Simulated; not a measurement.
**Sn3Ge: density, localisation and related maps**

```
CELL_PARAMETERS angstrom
3.16467 3.16467 0.00000
-3.16467 3.16467 0.00000
0.00000 0.00000 6.34486
ATOMIC_POSITIONS crystal
Sn 0.50000 0.50000 0.50000
Ge 0.00000 0.00000 0.00000
Sn 0.50000 0.00000 0.23393
Sn 0.00000 0.50000 0.76607
```

Space group P-4m2; a cell that goes back to a database of computed crystals (as listed there, or changed since), not necessarily the ambient phase.

Method: DFT PBEsol, scalar-relativistic, plane waves, PAW.

The density is the valence pseudo-density of a PAW calculation; it isn't the true density close to the nuclei.

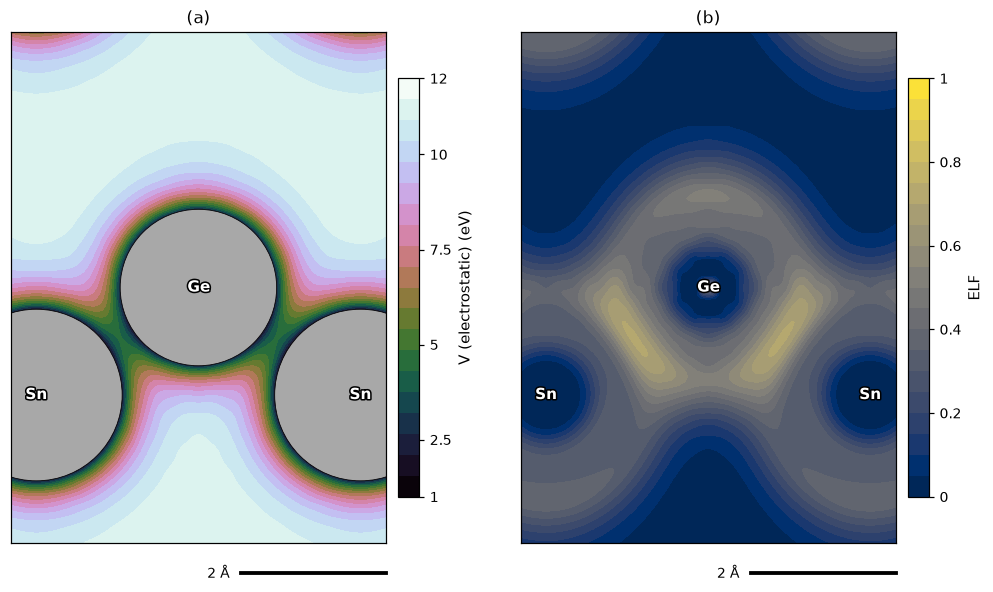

Figure 1. (a) electrostatic potential energy of an electron; (b) ELF on the (100) plane of the conventional cell. Grey discs cover the atomic cores in the potential map.

What do the fields say about this system?

Answer. The plane passes through Ge and Sn nuclei. Sn–Ge (2.69 Å): the ELF peaks at about 0.70 between the atoms. Outside the cores the potential energy rises away from the atoms and is highest about 2.6 Å from the nearest atoms; its zero is arbitrary.

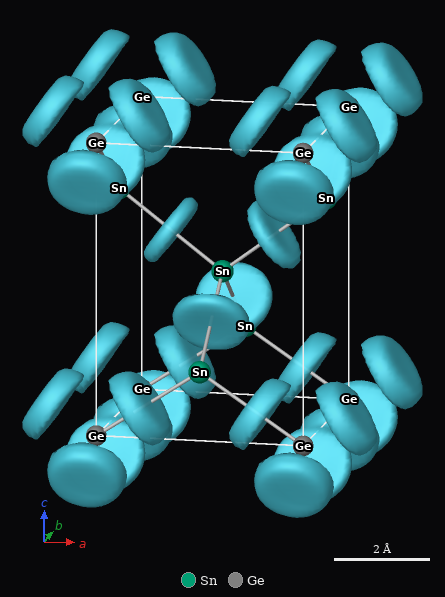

Figure 2. Isosurface of the ELF at 0.55 (cyan), seen slightly off an axis. Core shells and regions of very low density are left out. Sticks mark near contacts.

What do the ELF domains correspond to?

Answer. At this value the surface marks out four regions between bonded Ge–Sn atoms and four regions between bonded Sn–Sn atoms, counted in one cell of 4 atoms. Any copies at cell faces, edges or corners count once. Profiles from the grid: Sn–Sn (2.80 Å): the ELF peaks at about 0.65 between the atoms.

Does the calculation give a band gap?

Answer. It is metallic or semimetallic at this level of theory: no gap opens.

Time and hardware: the PBEsol cell relaxation behind this (4 atoms in its input) took 5.2 min (wall time) on one thread of Arm Neoverse V1, with a peak memory of 0.6 GiB. Launch command: `dft run input.yaml --threads 1 --pin off --max-ram 2560MiB --backend cpu --events-out ev --progress --plain --runs-dir out`. The host was shared with other jobs. The program was a development build.
